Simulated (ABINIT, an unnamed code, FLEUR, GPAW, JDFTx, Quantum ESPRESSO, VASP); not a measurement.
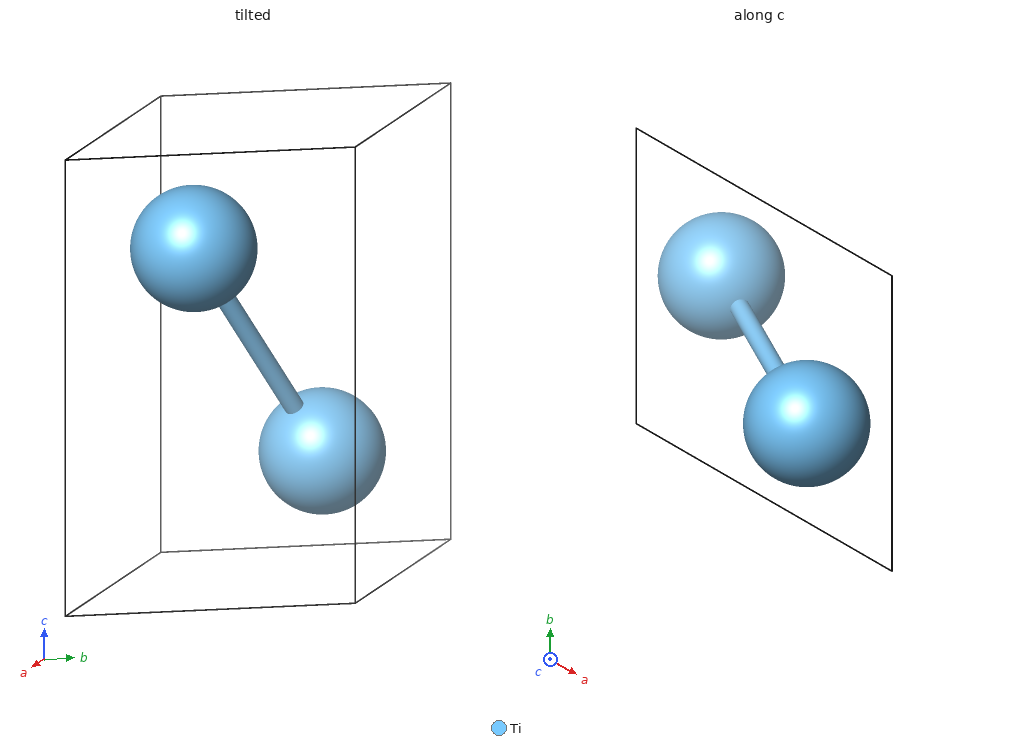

Ti, hexagonal close-packed (Mg type), space group P6₃/mmc (No. 194), a = 2.950 Å, b = 2.950 Å, c = 4.680 Å, α = 90.00°, β = 90.00°, γ = 120.00° (17.64 Å³/atom). Figure: ball-and-stick view slightly off an axis and along the c axis. The conventional unit cell is outlined; an atom on or near a face, edge or corner is repeated at each equivalent position. The cell is a structure as deposited in the Crystallography Open Database.

The cell was scaled uniformly, at fixed shape and fractional positions, in eight programs or potential sets. Alike in all runs: functional PBE; k mesh 10 × 10 × 6 on the run's cell of 2 atoms; occupations fermi-dirac, width 0.05 eV; no spin polarisation; no spin-orbit coupling.

Energies from FLEUR (all-electron):

```tsv
volume (Å³/atom)	E − E(lowest point) (meV/atom)
16.577	14.25
16.930	4.32
17.283	0.00
17.636	0.80
17.988	6.30
18.341	16.08
18.694	29.75
```

> What equilibrium volume and bulk modulus do these points give?

V0 = 17.40 Å³/atom, B0 = 111 GPa and B0′ = 3.5. V0 lies 1.3 % below the volume of the cell as given.

The same fit in all programs:

| program | V0 (Å³/atom) | B0 (GPa) | B0′ |
| --- | --- | --- | --- |
| FLEUR (all-electron) | 17.40 | 111 | 3.5 |
| VASP (PBE potentials, release 64 Ti_sv) | 17.37 | 110 | 3.5 |
| ABINIT (JTH PAW PBE v2.0) | 17.43 | 111 | 3.6 |
| GPAW (PAW data 1.2.1) | ? | ? | ? |
| unnamed-code LAPW (all-electron) | 17.40 | 111 | 3.5 |
| Quantum ESPRESSO (SSSP 1.3 efficiency) | 17.40 | 111 | 3.5 |
| unnamed code (unnamed-code PAW soft_1) | 17.40 | 111 | 3.5 |
| JDFTx (PseudoDojo 0.5 standard) | 17.42 | 111 | 3.5 |

> Estimate the row of GPAW (PAW data 1.2.1).

V0 = 17.46 Å³/atom, B0 = 111 GPa and B0′ = 3.4. The other rows span 17.37 to 17.43 Å³/atom and 110 to 111 GPa.

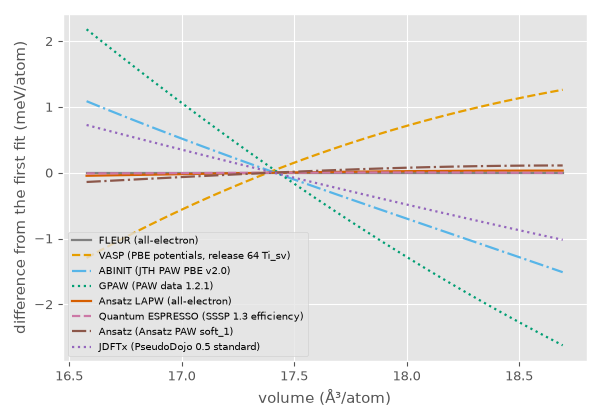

Each fitted curve, counted from its own minimum, less that of FLEUR (all-electron). With one functional throughout, the spread comes from potentials, basis sets and numerical settings; B0′ is uncertain by a few tenths over so narrow a range.

Caveat: the cell was scaled at fixed shape and fractional positions, which overstates the stiffness of a crystal with free parameters, most of all of layers and chains.

Wall times with 2 atoms in the input, where recorded: PBE equation of state in the unnamed code (2 runs), 9.3 to 62 s each on one thread. The times give a sense of scale. The hosts were shared with other jobs. The unnamed code was a development build. Quantum ESPRESSO was version 7.5.
